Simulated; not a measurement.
**Ba$_{2}$FeMoO$_{6}$: density, localisation and related maps**

The calculation's input:

```
crystal:
  lattice:
    - [0.0, 4.0345, 4.0345]
    - [4.0345, 0.0, 4.0345]
    - [4.0345, 4.0345, 0.0]
  atoms:
    - { symbol: Ba, position: [0.25, 0.25, 0.25] }
    - { symbol: Ba, position: [0.75, 0.75, 0.75] }
    - { symbol: Fe, position: [0.5, 0.5, 0.5], spin: 3.88 }
    - { symbol: Mo, position: [0.0, 0.0, 0.0], spin: -0.18 }
    - { symbol: O, position: [0.7568, 0.2432, 0.2432] }
    - { symbol: O, position: [0.2432, 0.7568, 0.2432] }
    - { symbol: O, position: [0.2432, 0.7568, 0.7568] }
    - { symbol: O, position: [0.7568, 0.2432, 0.7568] }
    - { symbol: O, position: [0.2432, 0.2432, 0.7568] }
    - { symbol: O, position: [0.7568, 0.7568, 0.2432] }
basis:
  ecutwfc: 420
kpoints:
  mp_grid: { grid: [8, 8, 8] }
hamiltonian:
  xc: pbesol
scf:
  occupations: { method: gaussian, width: 0.1 }
output:
  forces: true
  stress: true
  eigenvalues: true
  populations: true
  write_density: true
  write_potential: true
  elf: true
  volumetric_format: npy
magnetization:
  spin_polarized: true
relax:
  adjacent_minimum: "off"
  f_tol: 0.005
  max_steps: 80
  cell: { stress_tol: 0.05 }
```

Run with:

```sh
dft run input.yaml --threads 2 --pin off --max-ram 5120MiB --backend cpu --events-out ev --progress --plain --runs-dir out
```

Below, planes, directions and counts refer to the conventional cell (a = 8.01 Å, b = 8.01 Å, c = 8.01 Å, α = 90.00°, β = 90.00°, γ = 90.00°).

The fields are those of the run's last geometry, not of the input's.

Space group Fm-3m; spin-polarised.

All numbers below come from an electronic-structure code, DFT PBEsol, scalar-relativistic, plane waves, PAW.

The density is the valence pseudo-density of a PAW calculation; it isn't the true density close to the nuclei.

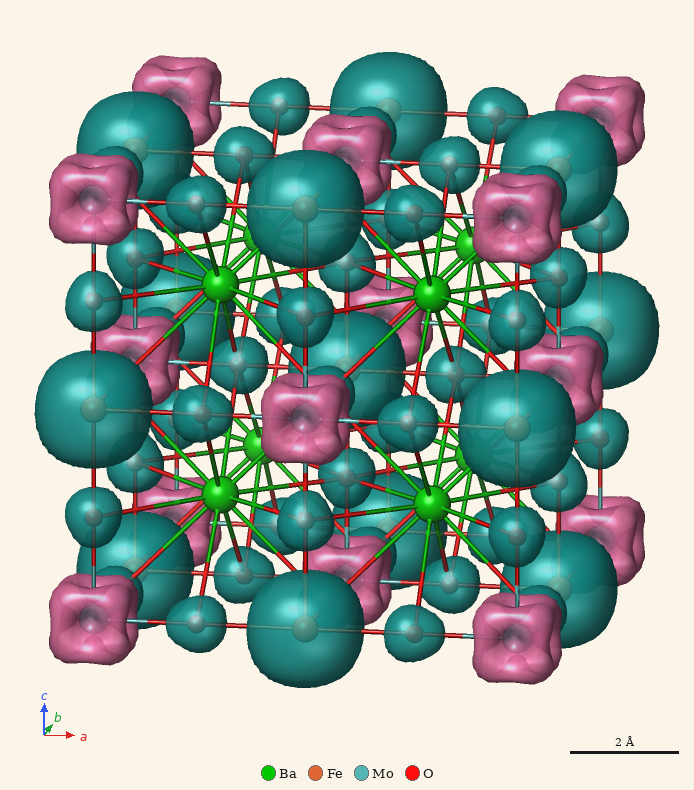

Figure 1. Isosurfaces of the spin density (up minus down) at +0.04 (teal) and −0.04 e/Å³ (pink), seen slightly off an axis. Sticks mark near contacts.

Where is the spin, and how is it ordered?

The largest spin moments sit on Fe: +3.5 μB (×4) in one cell of 40 atoms, with smaller moments on other sites: Mo (up to −0.15 μB) and O (up to +0.08 μB): parallel main moments, as the calculation's own cell holds one site of this kind. The cell of the calculation (10 atoms) carries 4.0 μB of net spin moment.

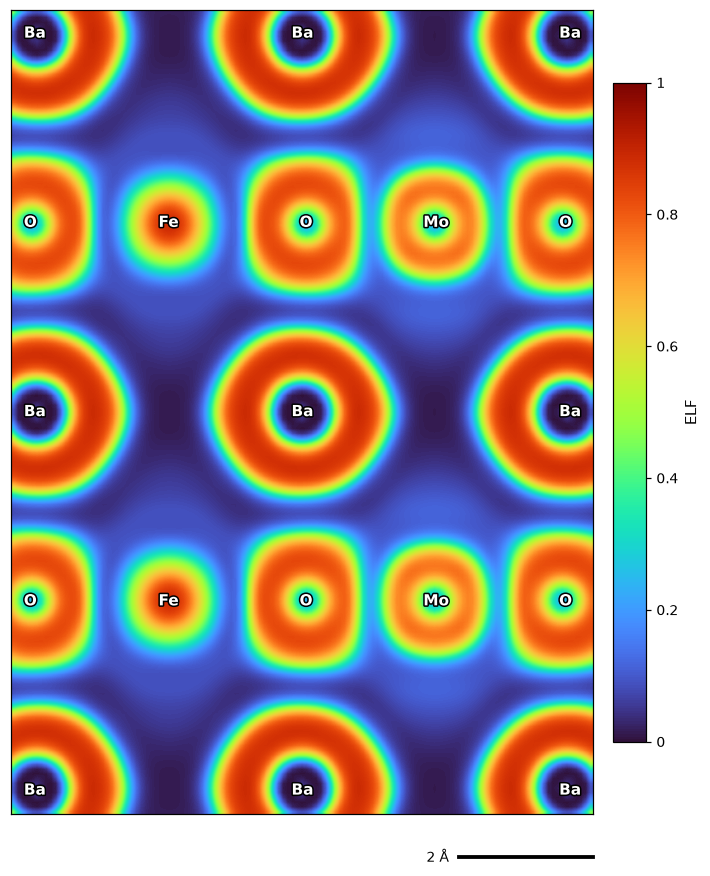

Figure 2. ELF on the (011) plane of the conventional cell.

What does the map show?

- The section cuts through Ba, Fe, Mo and O sites.
- Mo–O (1.94 Å): the ELF peaks at about 0.80 in the valence shell of O, 0.6 Å from its nucleus, and drops to about 0.25 between the two atoms: no shared electron pair shows on this line.
- Fe–O (2.06 Å): the ELF peaks at about 0.80 in the valence shell of O, 0.6 Å from its nucleus, and is about 0.15 at the midpoint; no shared electron pair shows on this line.
- Ba–O (2.83 Å): the ELF is about 0.10 at the midpoint (no shared electron pair shows on this line).
- The features right at Ba, Fe and Mo lie inside the PAW spheres, where the map follows smoothed inner orbitals and isn't to be read closely.

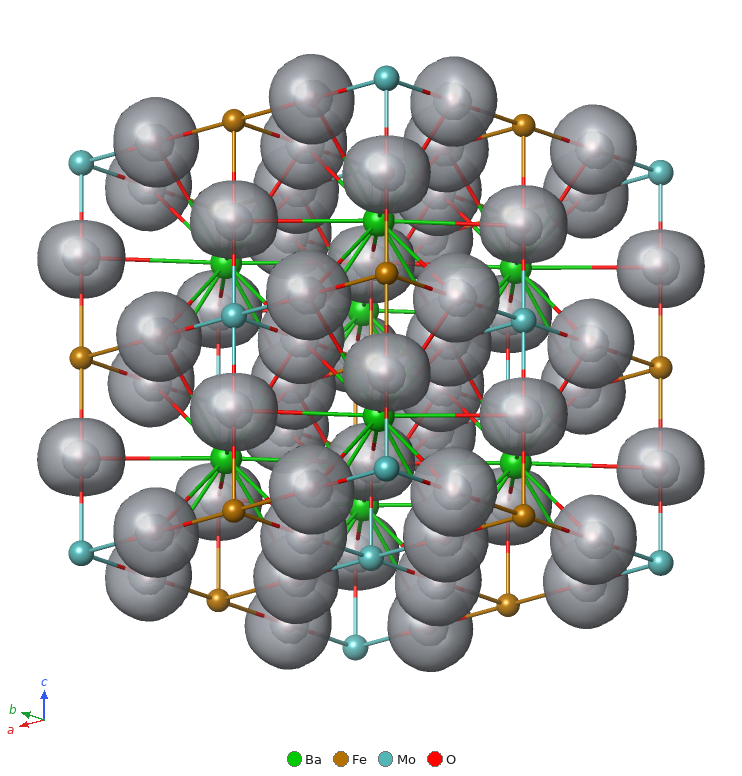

Figure 3. Isosurface of the ELF at 0.7 (grey), seen at an oblique angle. Core shells and regions of very low density are left out. Sticks mark near contacts.

Where are the electrons localised?

The ELF exceeds this value in 24 regions wrapped around O (the valence shell of each), counted in one cell of 40 atoms. Regions shared between cells count once.

Does the calculation make it a metal, or give it a gap?

It has no gap at the Fermi level in this calculation; for some compounds with open d or f shells that is a failure of the functional, or of the magnetic order tried, and not a property.

A run of the PBEsol cell relaxation behind this (10 atoms in its input) took 2.5 min of wall time on 2 threads of Intel Xeon Platinum 8259CL (Skylake/Cascade Lake), with a peak memory of 0.76 GiB. The host was shared, and the program was a development build.
